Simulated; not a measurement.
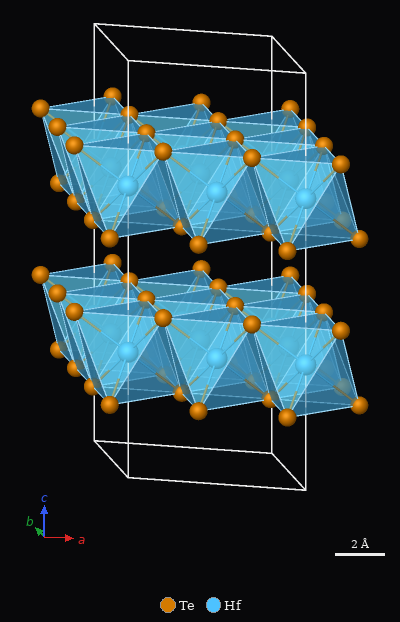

Figure 1. The starting structure (polyhedral view of the 2 × 2 repeat of the cell, with the vacuum cut short, seen slightly off an axis; polyhedra are completed across the faces of the cell). An atom can appear more than once, as a periodic image.

## Geometry relaxation, with input and output: HfTe2 (part 1 of 3)

HfTe2 (slab, 6 atoms in the cell), computed with DFT PBE+D3(BJ), scalar-relativistic, plane waves, PAW, PAW set soft_1, no spin polarisation.

The structure derives from a Materials Project entry. The input holds or restrains some coordinates. Forces given for the steps count only the free coordinates.

The program's output:
```
Engine: dft, aarch64-unknown-linux-gnu
Pseudopotentials: kind: paw
Pseudopotential: Te, paw, valence charge 16, recommended cutoff 420 eV (normal), [file]
Pseudopotential: Hf, paw, valence charge 26, recommended cutoff 420 eV (normal), [file]
Functional definition: PBE
  parameter kappa = 0.804
  parameter beta = 0.06672455060314922
  exchange = pbe_x(kappa = kappa, mu = beta*pi^2/3)
  correlation = pbe_c(beta = beta)
Crystal: 6 atoms, lattice volume = 325.656 Å³
Basis set: ecut = 420 eV, 6455 PW (Γ), exchange–correlation on 54×54×360 points (8 copies of the dense FFT grid, shifted against one another)
Bands: 70, of which v1, the nominal top of the filled ones, is band 58 counted from 1 (57 counted from 0)
Symmetry: 6 space group operations
k-points: 12 of 81 (time reversal used)
Non-local potential: Te, projectors of the file, l = 0: 2, l = 1: 2, l = 2: 2, l = 3: 1
Non-local potential: Hf, projectors of the file, l = 0: 3, l = 1: 2, l = 2: 2, l = 3: 3
PAW form: soft (Blöchl's): semilocal exchange-correlation on the pseudo side does not see the compensation charge
PAW one-centre angular grid: Te, 590 points (default); XC on 64 Gauss nodes
PAW one-centre angular grid: Hf, 590 points (default); XC on 64 Gauss nodes
Initial density: superposition of atomic densities (neutral atoms: chi_scale 0, normalization atom)
Initial wavefunctions: pseudopotential atomic-orbital guess
Functional: x = pbe(κ = 0.804, μ = 0.2195149727645171), c = pbe(β = 0.06672455060314922)
iter 1 solved again at ethr=1.77e-3 eV; its pass at ethr=3.10e-3 eV (dr2=2.06e0 eV) is discarded
SCF iter   1: F=—  HF=-59372.164962 eV  |F-HF|=—  |Δ(HF+E_count)|=         —  Δρ=2.12e-2  dr2=2.05e0  ethr=1.77e-3  p=-0.000 e·Å  D=-7.08e-9 V/Å  ΔV_dip=0.00 eV  dr2_dipole=1.53e-8  V_vac-E_F(+/−)=5.57/5.57 eV  ⟨swp⟩=1.2  Hψ=4307  notcnv=0
efield: sawtooth ramp at fractional position 0.8772 (placed from the atoms, in the widest stretch of the axis that holds none; the zero of the levels goes with the place), width 0.0400; the density the first Hamiltonian is built on has a dipole p = -0.000 e·Å; the dipole correction subtracts the counter field D = -7.08e-9 V/Å, which shifts the + side's vacuum level by +0.00 eV against the − side's; the planar-averaged density in the ramp window peaks in size at 8.5e-7 e/Å³
preconditioner: auto → LDOS  [insulator: Δε(μ)=0.134 eV  Ē_g=11.170 eV  σ=0.100 eV  W_gap=0.55  n_scr=84 (ndim 8)  ℏωp=15.9 eV  f_vac=0.438  D(μ)=1.13/eV (n_scr^D=6)  ε∞_Penn≈3.0  β→1.0]
SCF iter   2: F=—  HF=-59372.186218 eV  |F-HF|=—  |Δ(HF+E_count)|=   2.13e-2  Δρ=1.55e-2  dr2=1.30e0  ethr=1.77e-3  p=-0.000 e·Å  D=-2.19e-5 V/Å  ΔV_dip=0.00 eV  dr2_dipole=2.03e-5  V_vac-E_F(+/−)=4.16/4.15 eV  ⟨swp⟩=3.8  Hψ=2467  notcnv=0  defer=39
SCF iter   3: F=—  HF=-59371.736630 eV  |F-HF|=—  |Δ(HF+E_count)|=   4.50e-1  Δρ=4.46e-3  dr2=8.51e-2  ethr=1.12e-3  p=0.000 e·Å  D=6.20e-5 V/Å  ΔV_dip=-0.00 eV  dr2_dipole=1.41e-8  V_vac-E_F(+/−)=4.86/4.86 eV  ⟨swp⟩=3.1  Hψ=1682  notcnv=0  defer=57
SCF iter   4: F=—  HF=-59371.699528 eV  |F-HF|=—  |Δ(HF+E_count)|=   3.71e-2  Δρ=1.60e-3  dr2=1.27e-2  ethr=7.34e-5  p=-0.000 e·Å  D=-8.29e-6 V/Å  ΔV_dip=0.00 eV  dr2_dipole=1.18e-7  V_vac-E_F(+/−)=4.83/4.83 eV  ⟨swp⟩=2.0  Hψ=1574  notcnv=0  defer=67
SCF iter   5: F=—  HF=-59371.696296 eV  |F-HF|=—  |Δ(HF+E_count)|=   3.23e-3  Δρ=4.23e-4  dr2=6.05e-4  ethr=1.09e-5  p=0.000 e·Å  D=9.09e-8 V/Å  ΔV_dip=-0.00 eV  dr2_dipole=9.88e-8  V_vac-E_F(+/−)=4.76/4.76 eV  ⟨swp⟩=2.0  Hψ=1344  notcnv=0  defer=67
SCF iter   6: F=—  HF=-59371.696525 eV  |F-HF|=—  |Δ(HF+E_count)|=   2.29e-4  Δρ=1.24e-4  dr2=3.13e-5  ethr=5.21e-7  p=0.000 e·Å  D=2.42e-6 V/Å  ΔV_dip=-0.00 eV  dr2_dipole=1.71e-9  V_vac-E_F(+/−)=4.77/4.77 eV  ⟨swp⟩=2.2  Hψ=1004  notcnv=0  defer=67
SCF iter   7: F=—  HF=-59371.696577 eV  |F-HF|=—  |Δ(HF+E_count)|=   5.20e-5  Δρ=4.05e-5  dr2=2.44e-6  ethr=2.70e-8  p=0.000 e·Å  D=5.17e-6 V/Å  ΔV_dip=-0.00 eV  dr2_dipole=2.77e-10  V_vac-E_F(+/−)=4.76/4.76 eV  ⟨swp⟩=2.3  Hψ=1330  notcnv=0  defer=70
iter 8 did not close the SCF: its close was put off until two iterations running show no level that it waits for move by more than its bar (scf_convergence_deferred on its scf_iter line)
SCF iter   8: F=-59371.696583 eV  HF=-59371.696583 eV  |F-HF|=5.44e-8  |Δ(HF+E_count)|=   6.11e-6  Δρ=6.43e-6  dr2=1.61e-7  ethr=1.94e-10  p=0.000 e·Å  D=3.57e-6 V/Å  ΔV_dip=-0.00 eV  dr2_dipole=1.35e-10  V_vac-E_F(+/−)=4.76/4.76 eV  ⟨swp⟩=13.0  Hψ=5001  notcnv=0
iter 9 did not close the SCF: its close was put off until two iterations running show no level that it waits for move by more than its bar (scf_convergence_deferred on its scf_iter line)
SCF iter   9: F=-59371.696583 eV  HF=-59371.696583 eV  |F-HF|=1.55e-8  |Δ(HF+E_count)|=   1.17e-7  Δρ=1.67e-6  dr2=8.85e-9  ethr=1.39e-10  p=0.000 e·Å  D=6.02e-6 V/Å  ΔV_dip=-0.00 eV  dr2_dipole=2.68e-10  V_vac-E_F(+/−)=4.76/4.76 eV  ⟨swp⟩=4.1  Hψ=3213  notcnv=0
SCF iter  10: F=-59371.696583 eV  HF=-59371.696583 eV  |F-HF|=3.97e-9  |Δ(HF+E_count)|=   1.98e-8  Δρ=8.14e-7  dr2=4.32e-9  ethr=7.63e-12  p=0.000 e·Å  D=4.19e-6 V/Å  ΔV_dip=-0.00 eV  dr2_dipole=2.44e-10  V_vac-E_F(+/−)=4.76/4.76 eV  ⟨swp⟩=3.3  Hψ=2668  notcnv=0
SCF 1 converged in 10 iterations: F = -59371.696583 eV  dr2 = 4.32e-9
  greatest PAW one-centre occupation: 0.998 electrons in one spin orbital (limit 2), on the Hf atom at site 1 (counted from 0), in its partial waves of l = 0
relax step   1: F+E_penalty+E_count = -59371.69658341 eV  Δ(F+E_penalty+E_count) = +0.000e0 eV  max|allowed force component| = 1.480e-1 eV/Å  Δτ_max = 0.0000 Å  (10 SCF iters, dr2 threshold 2.25e-7 eV, accepted)
Initial density: handed on by an earlier stage of this run
Initial wavefunctions: those handed on with the density
iter 1 solved again at ethr=8.29e-5 eV; its pass at ethr=3.10e-3 eV (dr2=9.61e-2 eV) is discarded
SCF iter   1: F=—  HF=-59371.714401 eV  |F-HF|=—  |Δ(HF+E_count)|=         —  Δρ=6.12e-3  dr2=9.58e-2  ethr=8.29e-5  p=-0.000 e·Å  D=-4.68e-7 V/Å  ΔV_dip=0.00 eV  dr2_dipole=1.47e-4  V_vac-E_F(+/−)=4.73/4.73 eV  ⟨swp⟩=1.5  Hψ=3034  notcnv=0  defer=41
efield: sawtooth ramp at fractional position 0.8772 (handed on by an earlier solve), width 0.0400; the density the first Hamiltonian is built on has a dipole p = -0.000 e·Å; the dipole correction subtracts the counter field D = -4.68e-7 V/Å, which shifts the + side's vacuum level by +0.00 eV against the − side's; the planar-averaged density in the ramp window peaks in size at 5.3e-6 e/Å³
preconditioner: auto → LDOS  [metal: Δε(μ)=0.096 eV  Ē_g=11.396 eV  σ=0.100 eV  W_gap=0.44  n_scr=84 (ndim 8)  ℏωp=15.9 eV  f_vac=0.452  D(μ)=2.44/eV (n_scr^D=8)  β→1.0]
SCF iter   2: F=—  HF=-59371.719454 eV  |F-HF|=—  |Δ(HF+E_count)|=   5.05e-3  Δρ=2.48e-3  dr2=2.85e-2  ethr=8.26e-5  p=0.007 e·Å  D=3.82e-3 V/Å  ΔV_dip=-0.09 eV  dr2_dipole=2.13e-4  V_vac-E_F(+/−)=4.70/4.79 eV  ⟨swp⟩=2.0  Hψ=1552  notcnv=0  defer=41
SCF iter   3: F=—  HF=-59371.715236 eV  |F-HF|=—  |Δ(HF+E_count)|=   4.22e-3  Δρ=1.08e-3  dr2=7.88e-3  ethr=2.46e-5  p=-0.004 e·Å  D=-2.40e-3 V/Å  ΔV_dip=0.06 eV  dr2_dipole=4.88e-4  V_vac-E_F(+/−)=4.78/4.72 eV  ⟨swp⟩=2.0  Hψ=1552  notcnv=0  defer=41
SCF iter   4: F=—  HF=-59371.713759 eV  |F-HF|=—  |Δ(HF+E_count)|=   1.48e-3  Δρ=3.86e-4  dr2=5.25e-4  ethr=6.79e-6  p=-0.000 e·Å  D=-2.29e-4 V/Å  ΔV_dip=0.01 eV  dr2_dipole=1.25e-7  V_vac-E_F(+/−)=4.75/4.75 eV  ⟨swp⟩=2.0  Hψ=923  notcnv=0  defer=41
SCF iter   5: F=—  HF=-59371.713643 eV  |F-HF|=—  |Δ(HF+E_count)|=   1.17e-4  Δρ=6.88e-5  dr2=3.33e-5  ethr=4.53e-7  p=-0.000 e·Å  D=-1.46e-4 V/Å  ΔV_dip=0.00 eV  dr2_dipole=1.39e-6  V_vac-E_F(+/−)=4.75/4.75 eV  ⟨swp⟩=2.0  Hψ=1512  notcnv=0  defer=58
SCF iter   6: F=—  HF=-59371.713643 eV  |F-HF|=—  |Δ(HF+E_count)|=   1.69e-7  Δρ=2.53e-5  dr2=2.40e-6  ethr=2.87e-8  p=-0.000 e·Å  D=-4.03e-6 V/Å  ΔV_dip=0.00 eV  dr2_dipole=2.10e-8  V_vac-E_F(+/−)=4.75/4.75 eV  ⟨swp⟩=2.0  Hψ=1471  notcnv=0  defer=58
iter 7 did not close the SCF: its close was put off until two iterations running show no level that it waits for move by more than its bar (scf_convergence_deferred on its scf_iter line)
SCF iter   7: F=-59371.713642 eV  HF=-59371.713642 eV  |F-HF|=3.03e-7  |Δ(HF+E_count)|=   3.41e-7  Δρ=9.13e-6  dr2=1.63e-7  ethr=1.18e-9  p=0.000 e·Å  D=1.58e-5 V/Å  ΔV_dip=-0.00 eV  dr2_dipole=1.81e-9  V_vac-E_F(+/−)=4.75/4.75 eV  ⟨swp⟩=14.9  Hψ=4155  notcnv=0
iter 8 did not close the SCF: its close was put off until two iterations running show no level that it waits for move by more than its bar (scf_convergence_deferred on its scf_iter line)
SCF iter   8: F=-59371.713643 eV  HF=-59371.713642 eV  |F-HF|=9.82e-9  |Δ(HF+E_count)|=   3.36e-7  Δρ=2.17e-6  dr2=2.42e-8  ethr=1.40e-10  p=0.000 e·Å  D=1.50e-5 V/Å  ΔV_dip=-0.00 eV  dr2_dipole=9.59e-10  V_vac-E_F(+/−)=4.75/4.75 eV  ⟨swp⟩=3.9  Hψ=2941  notcnv=0
SCF iter   9: F=-59371.713643 eV  HF=-59371.713643 eV  |F-HF|=1.89e-10  |Δ(HF+E_count)|=   2.49e-8  Δρ=5.91e-7  dr2=2.42e-9  ethr=2.08e-11  p=0.000 e·Å  D=2.11e-5 V/Å  ΔV_dip=-0.00 eV  dr2_dipole=4.30e-10  V_vac-E_F(+/−)=4.75/4.75 eV  ⟨swp⟩=3.2  Hψ=2287  notcnv=0
SCF 2 converged in 9 iterations: F = -59371.713643 eV  dr2 = 2.42e-9
relax step   2: F+E_penalty+E_count = -59371.71364252 eV  Δ(F+E_penalty+E_count) = -1.706e-2 eV  max|allowed force component| = 2.620e-1 eV/Å  Δτ_max = 0.1943 Å  (9 SCF iters, dr2 threshold 1.37e-6 eV, accepted)
SCF iter   1: F=—  HF=-59371.735814 eV  |F-HF|=—  |Δ(HF+E_count)|=         —  Δρ=4.88e-3  dr2=6.13e-2  ethr=4.96e-4  p=0.000 e·Å  D=2.57e-5 V/Å  ΔV_dip=-0.00 eV  dr2_dipole=6.49e-3  V_vac-E_F(+/−)=4.77/4.78 eV  ⟨swp⟩=5.7  Hψ=2129  notcnv=0  defer=53
efield: sawtooth ramp at fractional position 0.8772 (handed on by an earlier solve), width 0.0400; the density the first Hamiltonian is built on has a dipole p = 0.000 e·Å; the dipole correction subtracts the counter field D = 2.57e-5 V/Å, which shifts the + side's vacuum level by -0.00 eV against the − side's; the planar-averaged density in the ramp window peaks in size at 1.7e-6 e/Å³
preconditioner: auto → LDOS  [metal: Δε(μ)=0.068 eV  Ē_g=11.436 eV  σ=0.100 eV  W_gap=0.34  n_scr=84 (ndim 8)  ℏωp=15.9 eV  f_vac=0.458  D(μ)=2.33/eV (n_scr^D=8)  β→1.0]
SCF iter   2: F=—  HF=-59371.736927 eV  |F-HF|=—  |Δ(HF+E_count)|=   1.11e-3  Δρ=1.98e-3  dr2=1.45e-2  ethr=5.29e-5  p=-0.000 e·Å  D=-1.65e-4 V/Å  ΔV_dip=0.00 eV  dr2_dipole=1.14e-4  V_vac-E_F(+/−)=4.75/4.75 eV  ⟨swp⟩=2.0  Hψ=1745  notcnv=0  defer=67
SCF iter   3: F=—  HF=-59371.734862 eV  |F-HF|=—  |Δ(HF+E_count)|=   2.06e-3  Δρ=8.72e-4  dr2=3.45e-3  ethr=1.25e-5  p=0.000 e·Å  D=1.03e-4 V/Å  ΔV_dip=-0.00 eV  dr2_dipole=7.75e-5  V_vac-E_F(+/−)=4.79/4.79 eV  ⟨swp⟩=2.0  Hψ=1534  notcnv=0  defer=67
SCF iter   4: F=—  HF=-59371.734157 eV  |F-HF|=—  |Δ(HF+E_count)|=   7.05e-4  Δρ=2.56e-4  dr2=2.39e-4  ethr=2.97e-6  p=0.000 e·Å  D=1.77e-4 V/Å  ΔV_dip=-0.00 eV  dr2_dipole=7.36e-7  V_vac-E_F(+/−)=4.77/4.77 eV  ⟨swp⟩=2.0  Hψ=1189  notcnv=0  defer=67
SCF iter   5: F=—  HF=-59371.734102 eV  |F-HF|=—  |Δ(HF+E_count)|=   5.46e-5  Δρ=4.47e-5  dr2=1.71e-5  ethr=2.06e-7  p=0.000 e·Å  D=4.75e-5 V/Å  ΔV_dip=-0.00 eV  dr2_dipole=5.01e-7  V_vac-E_F(+/−)=4.77/4.77 eV  ⟨swp⟩=2.0  Hψ=1455  notcnv=0  defer=67
SCF iter   6: F=-59371.734102 eV  HF=-59371.734101 eV  |F-HF|=2.83e-7  |Δ(HF+E_count)|=   5.69e-7  Δρ=1.25e-5  dr2=4.24e-7  ethr=3.70e-9  p=0.000 e·Å  D=3.29e-5 V/Å  ΔV_dip=-0.00 eV  dr2_dipole=8.39e-9  V_vac-E_F(+/−)=4.77/4.77 eV  ⟨swp⟩=14.7  Hψ=4307  notcnv=0
SCF 3 converged in 6 iterations: F = -59371.734102 eV  dr2 = 4.24e-7
relax step   3: F+E_penalty+E_count = -59371.73410177 eV  Δ(F+E_penalty+E_count) = -2.046e-2 eV  max|allowed force component| = 2.537e-2 eV/Å  Δτ_max = 0.1477 Å  (6 SCF iters, dr2 threshold 4.29e-6 eV, accepted)
```

Timing: a run of the PBE+D3(BJ) relaxation behind this (6 atoms in its input) needed 2.9 min (wall time) on one thread of Arm Neoverse V2, with a peak memory of 0.61 GiB. Command: `dft run input.yaml --threads 1 --pin off --max-ram 3072MiB --backend cpu --events-out ev --progress --plain --runs-dir out`. The host was shared, and the program was a development build.
